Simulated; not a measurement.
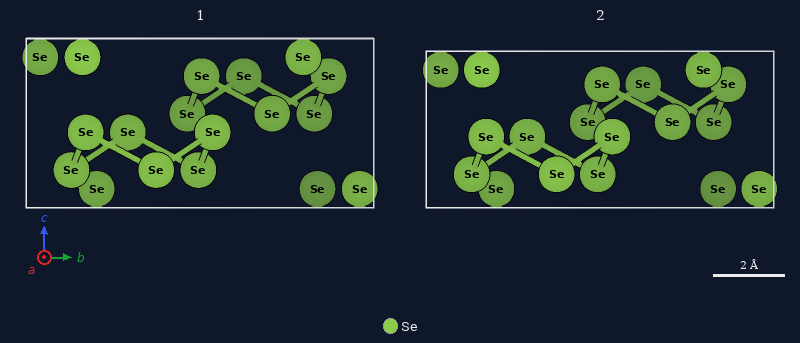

Two geometries of solid Se (set up in R-3), drawn at one scale. One is the start of a relaxation, the other its converged end. The picture is a ball-and-stick view of the conventional cell (3 times the calculation's cell), seen along the a axis. Lengths and directions refer to the drawn axes.

The calculation used DFT r2SCAN, scalar-relativistic, plane waves, PAW. (plane-wave cutoff 500 eV; k-point mesh 6 × 6 × 6; occupations gaussian; smearing width 0.02 eV; no spin polarisation; cell and atoms relaxed; force threshold 0.005 eV/Å; at most 80 steps)

### Which of the two is the end point?

Structure 1 is the relaxed one. The energy falls by 6.6 meV per atom in 6 accepted moves (8 points after the start). The largest force component goes from 0.1 to 0.0015 eV/Å. Pressure: 1.18 GPa at the start and 0.01 GPa at the end. The line search rejected the trial step at point 3 of the run, counted from 0. At 1 point the geometry stayed and the basis and grid were re-selected for the new cell (energy shift of 0.1 meV per atom at most each time). The largest moves relative to the cell, 0.048 Å, are those of Se atoms. The drawn cell changes as follows: a = b 11.362 → 11.364 Å (0.0 %), c 4.429 → 4.785 Å (+8.0 %); the volume changes by +8.1 %. Among the contacts that change: Se–Se 2.356 → 2.366 Å. The space group stays R-3 (No. 148). Cost: 5.9 min on 1 thread of Intel(R) Xeon(R) Platinum 8375C CPU @ 2.90GHz (Ice Lake), on a shared host, peak memory 1.2 GiB.
